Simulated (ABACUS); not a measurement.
# Electronic-structure run, with input and output: CdF2 (part 1 of 2)

CdF2 (Fm-3m, 3 atoms in the cell), computed with Kohn-Sham DFT of a periodic cell, PBEsol, GBRV ultrasoft 1.5 PBEsol, no spin polarisation (ABACUS 3.10.1).

The structure derives from an entry of the Crystallography Open Database.

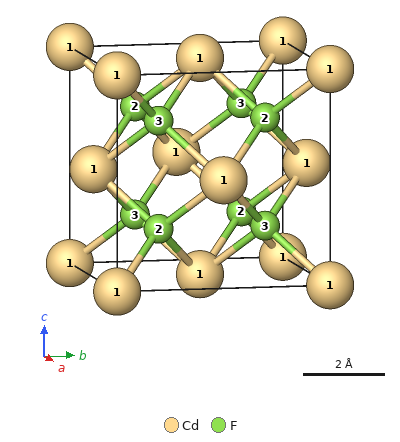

Figure 1. The structure (ball-and-stick view of the cell 4 times as large as that of the calculation, set on its symmetry axes, seen slightly off an axis; atoms are numbered from 1 in the order of the input). An atom can appear more than once, as a periodic image. Near neighbours in the periodic cell (some may lie outside the picture): Cd has 8 F at 2.33 Å; F has 4 Cd at 2.33 Å.

### Results in brief

```csv
quantity,value
outcome,converged
space group (tolerance 0.01 Å),Fm-3m (225)
electrons treated,26
free energy,−2879.9369 eV
Fermi energy,6.465 eV
gap on the k-point mesh,2.95 eV
pressure,−0.30 GPa
largest force (length of the vector),under 0.001 eV/Å
hardware,"4 threads of AMD EPYC (Zen 3), 32 GiB of memory available, shared host"
```

### The input
```
INPUT_PARAMETERS
suffix              CdF2
calculation         scf
basis_type          pw
pseudo_dir          ./
symmetry            1
dft_functional      pbesol
ecutwfc             40
pseudo_rcut         10
nspin               1
nbands              23
ks_solver           dav
smearing_method     fd
smearing_sigma      0.00367493
scf_thr             1e-08
scf_nmax            100
mixing_type         broyden
mixing_beta         0.7
cal_force           1
cal_stress          1
ecutrho             320
out_chg             1
kpar                4
```

### File STRU
```
ATOMIC_SPECIES
Cd 112.4140 cd_pbesol_v1.uspp.F.UPF
F 18.9984 f_pbesol_v1.4.uspp.F.UPF

LATTICE_CONSTANT
7.1996511916

LATTICE_VECTORS
0.0000000000 0.7071067812 0.7071067812
0.7071067812 0.0000000000 0.7071067812
0.7071067812 0.7071067812 0.0000000000

ATOMIC_POSITIONS
Cartesian

Cd
0.0
1
0.0000000000 0.0000000000 0.0000000000 1 1 1

F
0.0
2
1.0606601718 1.0606601718 1.0606601718 1 1 1
0.3535533906 0.3535533906 0.3535533906 1 1 1
```

### File KPT
```
K_POINTS
0
Gamma
7 7 7 0 0 0
```

Run as:
```bash
OMP_NUM_THREADS=1 mpirun -np 4 abacus > log
```

### Output
```
ABACUS v3.10.1

               Atomic-orbital Based Ab-initio Computation at UStc

 ------------------------------------------------------------------------------------

 READING GENERAL INFORMATION
                           global_out_dir = OUT.CdF2/
                           global_in_card = INPUT
                               pseudo_dir = ./
                              orbital_dir =
                                    DSIZE = 4
                                    GSIZE = 1

 READING UNITCELL INFORMATION
                                    ntype = 2
                  lattice constant (Bohr) = 7.19965
              lattice constant (Angstrom) = 3.80989

 READING ATOM TYPE 1
                               atom label = Cd
                      L=0, number of zeta = 1
                      L=1, number of zeta = 1
                      L=2, number of zeta = 1
             number of atom for this type = 1

 READING ATOM TYPE 2
                               atom label = F
                      L=0, number of zeta = 1
                      L=1, number of zeta = 1
                      L=2, number of zeta = 1
             number of atom for this type = 2

                        TOTAL ATOM NUMBER = 3
CARTESIAN COORDINATES ( UNIT =       7.199651191600 Bohr ).
    atom                   x                   y                   z     mag                  vx                  vy                  vz
tauc_Cd1            0.0000000000        0.0000000000        0.0000000000  0.0000        0.0000000000        0.0000000000        0.0000000000
tauc_F1            1.0606601718        1.0606601718        1.0606601718  0.0000        0.0000000000        0.0000000000        0.0000000000
tauc_F2            0.3535533906        0.3535533906        0.3535533906  0.0000        0.0000000000        0.0000000000        0.0000000000

                          Volume (Bohr^3) = 263.888
                             Volume (A^3) = 39.1041

 Lattice vectors: (Cartesian coordinate: in unit of a_0)
                   +0           +0.707107           +0.707107
            +0.707107                  +0           +0.707107
            +0.707107           +0.707107                  +0
 Reciprocal vectors: (Cartesian coordinate: in unit of 2 pi/a_0)
            -0.707107           +0.707107           +0.707107
            +0.707107           -0.707107           +0.707107
            +0.707107           +0.707107           -0.707107
 The esolver type has been set to : ksdft_pw

                PAO radial cut off (Bohr) = 10

 Read in pseudopotential file is cd_pbesol_v1.uspp.F.UPF
                     pseudopotential type = US
          exchange-correlation functional = PBEsol
                 nonlocal core correction = 1
                        valence electrons = 12
                                     lmax = 2
                           number of zeta = 3
                     number of projectors = 6
                           L of projector = 0
                           L of projector = 0
                           L of projector = 1
                           L of projector = 1
                           L of projector = 2
                           L of projector = 2
 XC functional updated to : pbesol
          exchange-correlation functional = PBESOL
                PAO radial cut off (Bohr) = 10

 Read in pseudopotential file is f_pbesol_v1.4.uspp.F.UPF
                     pseudopotential type = US
          exchange-correlation functional = PBEsol
                 nonlocal core correction = 0
                        valence electrons = 7
                                     lmax = 1
                           number of zeta = 2
                     number of projectors = 4
                           L of projector = 0
                           L of projector = 0
                           L of projector = 1
                           L of projector = 1
 XC functional updated to : pbesol
          exchange-correlation functional = PBESOL
     initial pseudo atomic orbital number = 17

 SETUP THE ELECTRONS NUMBER
            electron number of element Cd = 12
      total electron number of element Cd = 12
             electron number of element F = 7
       total electron number of element F = 14
            AUTOSET number of electrons:  = 26
                           occupied bands = 13
                                   NBANDS = 23
                                   NLOCAL = 27

 SETUP THE PLANE WAVE BASIS
 energy cutoff for charge/potential (unit:Ry) = 160
            fft grid for charge/potential = [ 30, 30, 30 ]
                        fft grid division = [ 1, 1, 1 ]
        big fft grid for charge/potential = [ 45, 45, 45 ]
                                     nbxx = 91125
                                     nrxx = 27000

 SETUP PLANE WAVES FOR CHARGE/POTENTIAL
                    number of plane waves = 9185
                         number of sticks = 583

 PARALLEL PW FOR CHARGE/POTENTIAL
     PROC   COLUMNS(POT)             PW
        1            583           9185
 --------------- sum -------------------
        1            583           9185
                            number of |g| = 143
                                  max |g| = 210
                                  min |g| = 0

 energy cutoff for dense charge/potential (unit:Ry) = 320
      fft grid for dense charge/potential = [ 45, 45, 45 ]
                                     nrxx = 91125

 SETUP PLANE WAVES FOR dense CHARGE/POTENTIAL
                    number of plane waves = 25605
                         number of sticks = 1147

 PARALLEL PW FOR dense CHARGE/POTENTIAL
     PROC   COLUMNS(POT)             PW
        1           1147          25605
 --------------- sum -------------------
        1           1147          25605
                            number of |g| = 283
                                  max |g| = 420
                                  min |g| = 0

----------- Double Check Mixing Parameters Begin ------------
mixing_type: broyden
mixing_beta: 0.7
mixing_gg0: 1
mixing_gg0_min: 0.1
mixing_ndim: 8
----------- Double Check Mixing Parameters End ------------

 LATTICE VECTORS: (CARTESIAN COORDINATE: IN UNIT OF A0)
                   +0           +0.707107           +0.707107
            +0.707107                  +0           +0.707107
            +0.707107           +0.707107                  +0
                       right hand lattice = 1
                                   NORM_A = 1
                                   NORM_B = 1
                                   NORM_C = 1
                           ALPHA (DEGREE) = 60
                           BETA  (DEGREE) = 60
                           GAMMA (DEGREE) = 60

 The lattice vectors have been changed (STRU_SIMPLE.cif)

(for optimal symmetric configuration:)
                             BRAVAIS TYPE = 3
                     BRAVAIS LATTICE NAME = 03. Cubic F (face-centered)
                                    ibrav = 3
                                    IBRAV = 3
                                  BRAVAIS = FACE CENTERED CUBIC
                       LATTICE CONSTANT A = 1.41421
Original cell was already a primitive cell.
                        ROTATION MATRICES = 48
              PURE POINT GROUP OPERATIONS = 48
                   SPACE GROUP OPERATIONS = 48
                              POINT GROUP = O_h
               POINT GROUP IN SPACE GROUP = O_h

 SETUP K-POINTS
                                    nspin = 1
                   Input type of k points = Monkhorst-Pack(Gamma)
                                   nkstot = 343
                       right hand lattice = 1
(for reciprocal lattice: )
                             BRAVAIS TYPE = 2
                     BRAVAIS LATTICE NAME = 02. Cubic I (body-centered)
                                    ibrav = 2
                       right hand lattice = 1
(for k-lattice: )
                             BRAVAIS TYPE = 2
                     BRAVAIS LATTICE NAME = 02. Cubic I (body-centered)
                                    ibrav = 2
                       right hand lattice = 1
                        ROTATION MATRICES = 48
                               nkstot_ibz = 20
K-POINTS REDUCTION ACCORDING TO SYMMETRY
     IBZ    DIRECT_X    DIRECT_Y    DIRECT_Z  WEIGHT  ibz2bz
       1  0.00000000  0.00000000  0.00000000  0.0029       0
       2  0.14285714  0.14285714  0.14285714  0.0233       1
       3  0.28571429  0.28571429  0.28571429  0.0233       2
       4  0.42857143  0.42857143  0.42857143  0.0233       3
       5  0.14285714  0.14285714  0.00000000  0.0175       8
       6  0.28571429  0.14285714  0.28571429  0.0700       9
       7  0.42857143  0.28571429  0.42857143  0.0700      10
       8 -0.42857143  0.42857143  0.42857143  0.0700      11
       9  0.42857143  0.28571429  0.28571429  0.0700      12
      10  0.28571429  0.14285714  0.14285714  0.0350      13
      11  0.28571429  0.28571429  0.00000000  0.0175      16
      12  0.42857143  0.42857143  0.14285714  0.0700      17
      13 -0.28571429  0.42857143  0.42857143  0.0700      18
      14 -0.42857143  0.28571429  0.28571429  0.0350      19
      15  0.42857143  0.42857143  0.00000000  0.0175      24
      16 -0.14285714  0.42857143  0.42857143  0.0350      25
      17  0.42857143  0.28571429  0.14285714  0.0700      66
      18 -0.42857143  0.42857143  0.28571429  0.1399      67
      19 -0.42857143  0.42857143  0.14285714  0.0700      74
      20 -0.28571429  0.42857143  0.28571429  0.0700      75

                               nkstot now = 20
[... K-POINTS DIRECT COORDINATES: 20 rows ...]

           k-point number in this process = 5
       minimum distributed K point number = 5
[... stars of the k points ...]

[... K-POINTS CARTESIAN COORDINATES: 5 rows ...]

[... K-POINTS DIRECT COORDINATES: 5 rows ...]

 SETUP PLANE WAVES FOR WAVE FUNCTIONS
     energy cutoff for wavefunc (unit:Ry) = 40
              fft grid for wave functions = [ 30, 30, 30 ]
                    number of plane waves = 1411
                         number of sticks = 163

 PARALLEL PW FOR WAVE FUNCTIONS
     PROC   COLUMNS(POT)             PW
        1            163           1411
 --------------- sum -------------------
        1            163           1411

 SETUP NONLOCAL PSEUDOPOTENTIALS IN PLANE WAVE BASIS
 Cd non-local projectors:
 projector 1 L=0
 projector 2 L=0
 projector 3 L=1
 projector 4 L=1
 projector 5 L=2
 projector 6 L=2
 F non-local projectors:
 projector 1 L=0
 projector 2 L=0
 projector 3 L=1
 projector 4 L=1
      TOTAL NUMBER OF NONLOCAL PROJECTORS = 34

 Init Non-Local PseudoPotential table :
 Init Non-Local-Pseudopotential done.

                                     npwx = 1143

 Make real space PAO into reciprocal space.
       max mesh points in Pseudopotential = 767
     dq(describe PAO in reciprocal space) = 0.01
                                    max q = 763
```
